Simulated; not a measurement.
KFe₂Se₂ (space group I4/mmm, No. 139). Coordinates: the input geometry of an electronic-structure calculation (not necessarily at equilibrium).

```xyz
10
Lattice="3.7555 0.0000 0.0000 0.0000 3.7555 0.0000 0.0000 0.0000 14.9506" Properties=species:S:1:pos:R:3 pbc="T T T"
K     0.0000    0.0000    0.0000
Fe    0.0000    1.8777    3.7377
Fe    1.8777    0.0000    3.7377
Se    1.8777    1.8777    2.1029
Se    0.0000    0.0000    5.3724
K     1.8777    1.8777    7.4753
Fe    1.8777    0.0000   11.2130
Fe    0.0000    1.8777   11.2130
Se    0.0000    0.0000    9.5782
Se    1.8777    1.8777   12.8477
```

Bonds are taken as Fe–Se below 2.8 Å; K is left out of the net, as the electropositive filling of the structure; no other contact counts. The graph is simplified in the usual way: terminal and isolated atoms are pruned, two-connected atoms become edges.

What net does this leave?

The result is a uninodal 4-connected, two-periodic (layers) net: Fe and Se are 4-connected nodes. It is the sql net, known from the square lattice. The layers lie parallel to (001).

```
     node  links  point symbol  coordination sequence
Fe and Se      4         4⁴·6²           4 8 12 16 20
```

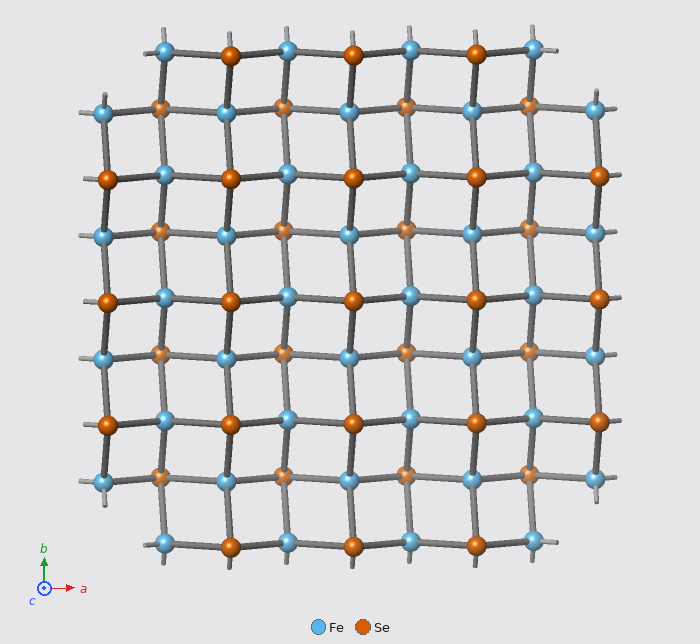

Nodes are coloured by element. One layer is drawn. Short stubs are edges that leave the cut-out.

Timing: a run of the calculation behind this (5 atoms in its input, 3 SCF iterations) took 8.6 min of wall time on one thread of Arm Neoverse V1. The command was `dft run input.yaml --threads 1 --pin off --max-ram 2560MiB --backend cpu --events-out ev --progress --plain --runs-dir out`. The host was shared, so the time is rough. The program was a development build.
